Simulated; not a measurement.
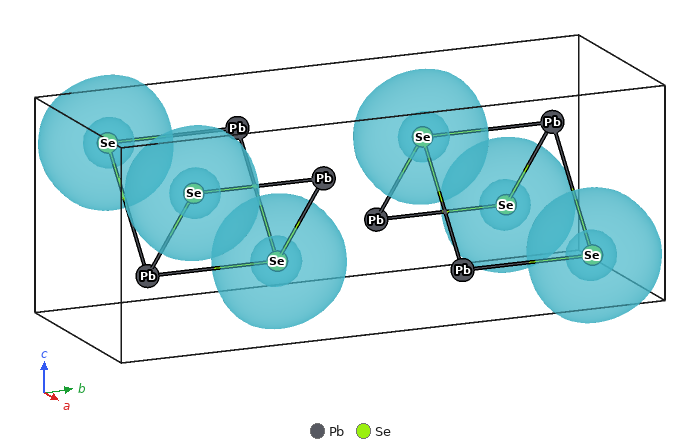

PbSe. Isosurface of the ELF at 0.6 (cyan), seen slightly off an axis. Only the valence region is drawn (cores and ρ < 0.01 e/Å³ removed). Sticks mark near contacts.

Space group Cmcm; a structure from a database of computed crystals, not necessarily the ambient phase; started from the database structure prototype, which need not be the ambient phase.

Theory: DFT, PBE-D3(BJ), plane waves, PAW.

In a PAW calculation such maps are meaningful between the atoms, not at the nuclei.

> Identify the bonds, lone pairs and shells in this picture.

The surface consists of four regions wrapped around Se (the valence shell of each), counted in one cell of 8 atoms. Regions shared between cells count once.

Values along the shortest contacts:
Pb–Se (2.84 Å): the ELF is about 0.40 at the midpoint and 0.25 at its lowest between the atoms. Pb–Se (3.08 Å): the ELF is about 0.30 at the midpoint.

The PBE-D3(BJ) relaxation behind this (4 atoms in its input) took 43 s (wall time) on 2 threads of Arm Neoverse V1, with a peak memory of 0.52 GiB. The host was shared with other jobs. The program was a development build.
